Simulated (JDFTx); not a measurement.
## SnTe: 7 runs along one coordinate

System: SnTe (Fm-3m, 2 atoms in the cell).
Method: Kohn-Sham DFT of a periodic cell, PBE, PseudoDojo-SR-PBE-0.5-standard + PseudoDojo-SR-PBE-0.4.1-standard, no spin polarisation (JDFTx 1.7.0 (patched build)).

The 7 runs differ only in the geometry, by an even scaling of the cell at fixed fractional positions. The structure derives from an entry of the Crystallography Open Database.

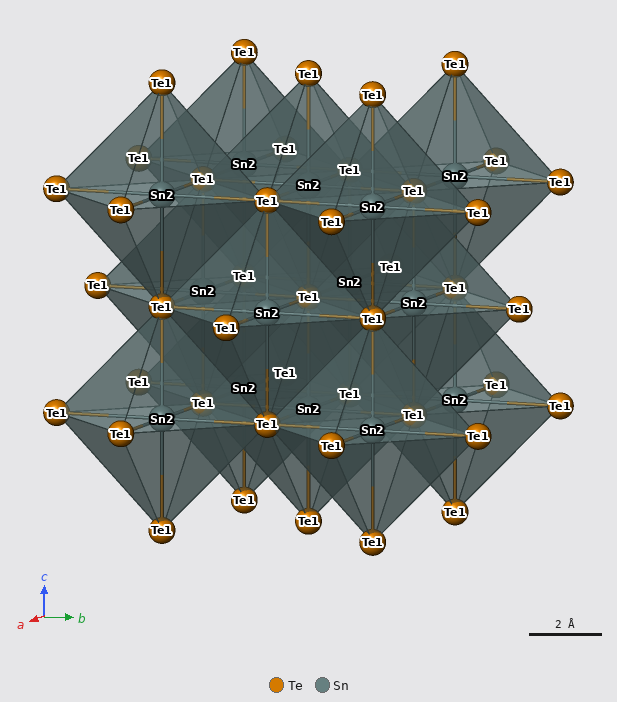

Figure 1. The structure of run 4 (polyhedral view of the cell 4 times as large as that of the calculation, set on its symmetry axes, seen slightly off an axis; polyhedra are completed across the faces of the cell; atoms are numbered from 1 in the order of the input).

### Input of run 4
```
lattice \
    0.0000000000     5.9542435598     5.9542435598 \
    5.9542435598     0.0000000000     5.9542435598 \
    5.9542435598     5.9542435598     0.0000000000
coords-type Lattice
ion Te     0.5000000000     0.5000000000     0.5000000000 1
ion Sn     0.0000000000     0.0000000000     0.0000000000 1

ion-species pseudo/Te.upf
ion-species pseudo/Sn.upf
elec-cutoff 40 320
elec-ex-corr gga-PBE
kpoint-folding 7 7 7
elec-smearing Fermi 0.0018374661
elec-n-bands 22
electronic-SCF nIterations 100 energyDiffThreshold 1e-09
electronic-minimize nIterations 30 energyDiffThreshold 1e-7
forces-output-coords Cartesian

dump-name run.$VAR
dump End Ecomponents EigStats BandEigs Kpoints Forces Stress
```

Command:
```bash
jdftx -c 1 -i SnTe.in -o SnTe.out
```

Run 3 differs from it as follows:
```diff
-    0.0000000000     5.9542435598     5.9542435598 \
-    5.9542435598     0.0000000000     5.9542435598 \
-    5.9542435598     5.9542435598     0.0000000000
+    0.0000000000     5.9142809895     5.9142809895 \
+    5.9142809895     0.0000000000     5.9142809895 \
+    5.9142809895     5.9142809895     0.0000000000
```

### Results, with one run withheld

```csv
run,volume per atom (Å³),"free energy per atom, from the lowest run given (meV)",pressure (GPa),gap on the mesh (eV)
1,29.404,57.24,5.81,0.60
2,30.030,37.10,4.50,0.64
3,30.656,?,?,?
4,31.281,10.86,2.27,0.67
5,31.907,3.81,1.32,0.67
6,32.532,0.31,0.46,0.67
7,33.158,0.00,−0.32,0.67
```

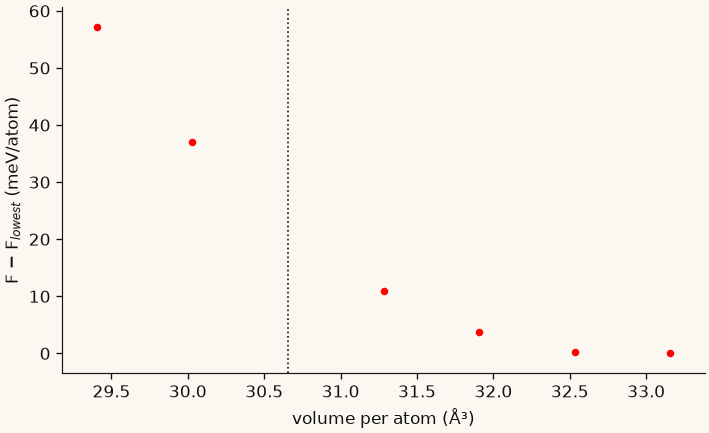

Figure 2. Free energy per atom of the runs given; the dotted line marks run 3.

What should run 3 give?

A cubic polynomial in V^(−2/3) (the Birch–Murnaghan form), fitted to the 6 runs given, misses them by at most 0.01 meV per atom. With x = V^(−2/3) − 0.10060 Å⁻², it reads F = 10.025 + 6394.3 x + 1.0017e+06 x² + 1.8093e+06 x³ (meV per atom). At run 3 it gives 21.80 meV per atom, and the run itself gives 21.81. The slope of the fit gives a pressure −dF/dV of 3.34 GPa there, and the run prints 3.33 GPa. The fit has its minimum at 32.907 Å³ per atom, where V d²F/dV² gives 40.4 GPa: the bulk modulus at this level, since symmetry fixes the shape and the positions. The gap on the mesh lies between 0.60 eV (run 1) and 0.68 eV (run 3); run 3 has 0.68 eV. These are gaps of this functional on this mesh, which can miss the band edges; they aren't the measured gap.

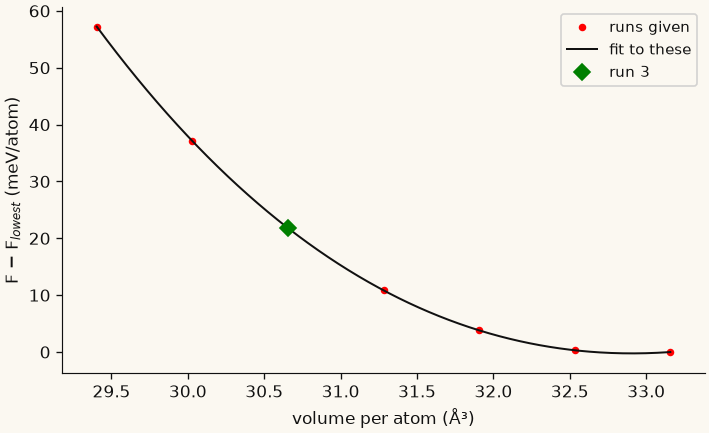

Figure 3. The fit and the withheld run.

### Some lines of the output (run 3)
```
[...]
unit cell volume = 413.748
     Etot =     -161.0974725331832644
        F =     -161.0974755235389466
	HOMO-LUMO gap: +0.024836
	Optical gap  : +0.024836 at state 3 ( [ +0.000000 +0.000000 +0.428571 ] spin 0 )
```

Cost: 7 timed runs behind this (PBE equation of state; inputs of 2 atoms) needed 1.7 to 2.3 min of wall time each (median 1.9 min), on one thread of Arm Neoverse V1. The hosts were shared with other jobs, which can slow a run.
